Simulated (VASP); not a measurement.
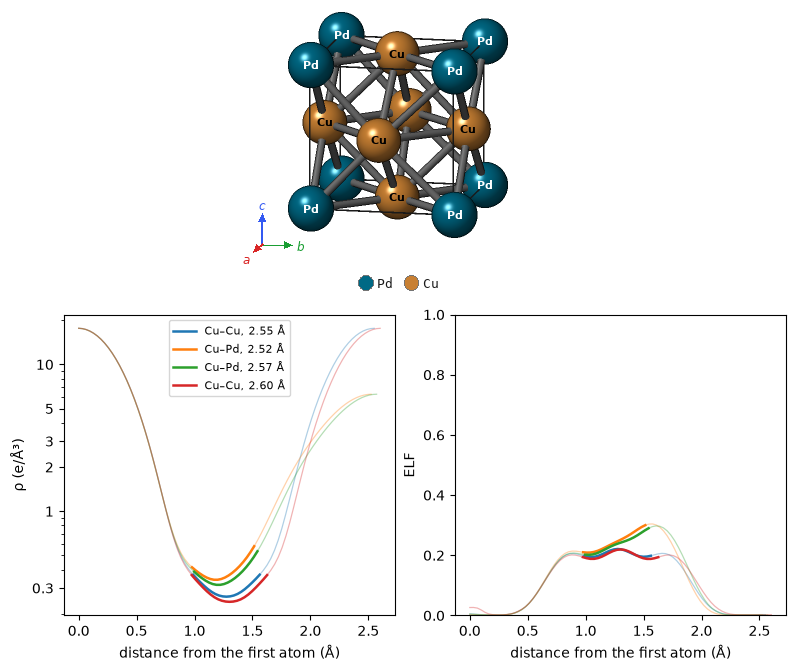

*Cu$_{3}$Pd. Valence electron density and ELF along straight lines between neighbouring atoms. Thin, pale parts lie inside the atomic spheres. The structure is drawn too.*

Space group P1; changed on purpose from its base cell (atoms moved at random by about 0.05 A); not relaxed (largest force 0.7 eV/Å); computed pressure about 5 GPa in this cell.

Method: Kohn-Sham DFT of a periodic cell, PBE, VASP PAW PBE potentials, recommended in VASP.

Core electrons are frozen (PAW), and the valence fields are smoothed inside the atomic spheres.

**What can be read from the curves?**

Cu–Cu (2.55 Å): ρ is about 0.26 e/Å³ halfway; the ELF is about 0.20 at the midpoint (no shared electron pair shows on this line).
Cu–Pd (2.52 Å): ρ at the midpoint is about 0.35 e/Å³; the ELF is about 0.25 at the midpoint; no localised pair shows between them.
Cu–Pd (2.57 Å): ρ is about 0.33 e/Å³ halfway; the ELF is about 0.25 at the midpoint: no localised pair shows between them.
Cu–Cu (2.60 Å): ρ at the midpoint is about 0.24 e/Å³; the ELF is about 0.20 at the midpoint: no shared electron pair shows on this line.

The PBE single point behind this (4 atoms in its input) took 2 min of wall time on one MPI rank of Intel Xeon 6975P-C (Granite Rapids). Launch command: `mpirun -np 1 vasp_std > vasp.out`. The host was shared with other jobs, which can slow a run.
